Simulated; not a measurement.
```
W S
1.0
     3.13829    0.00000    0.00000
    -1.56914    2.71784    0.00000
     0.00000    0.00000   32.52256
W S
4 8
Direct
  0.33333 0.66667 0.59047
  0.33333 0.66667 0.22860
  0.66667 0.33333 0.77140
  0.66667 0.33333 0.40953
  0.33333 0.66667 0.82009
  0.33333 0.66667 0.45802
  0.66667 0.33333 0.63896
  0.66667 0.33333 0.27712
  0.33333 0.66667 0.72288
  0.33333 0.66667 0.36104
  0.66667 0.33333 0.54198
  0.66667 0.33333 0.17991
```

Space group P-3m1; a structure from a database of computed crystals, not necessarily the ambient phase.

Theory: Kohn-Sham DFT of a periodic cell, revPBE with D3(BJ), built-in PAW.

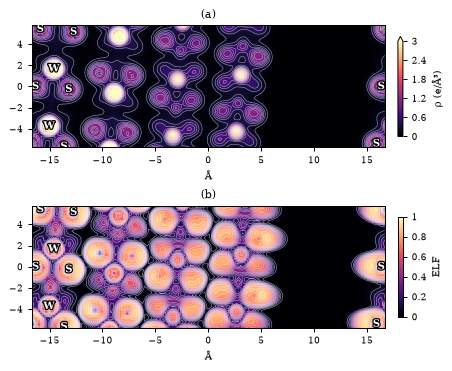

WS$_{2}$. (a) valence electron density; (b) electron localisation function on the (111) plane of the conventional cell.

Core electrons are frozen (PAW), and the valence fields are smoothed inside the atomic spheres.

What do the fields say about this system?

Answer. The section cuts through W and S sites.
Atoms just off the plane (W, 0.4 Å away and S, 0.3 Å away) can leave unmarked features too.
W–S (2.40 Å): the density is about 0.63 e/Å³ at the midpoint; the ELF peaks at about 0.85 in the valence shell of S, 0.8 Å from its nucleus, and is about 0.50 at the midpoint.
The density dies away to nearly zero in the voids.
The features right at W lie inside the PAW spheres, where the map follows smoothed inner orbitals and isn't to be read closely.

Does the calculation give a band gap?

Answer. It is gapped, with a Kohn–Sham gap of 0.96 eV on the k-point mesh (the band edges may lie off the mesh, which would make the gap smaller).

Timing: the revPBE+D3(BJ) cell relaxation behind this (12 atoms in its input) took 69 s of wall time on 4 threads of Arm Neoverse N1, with a peak memory of 0.91 GiB. Command: `dft run input.yaml --threads 4 --pin off --max-ram 11264MiB --backend cpu --events-out ev --progress --plain --runs-dir out`. The host was shared, so the time is rough. The program was a development build.
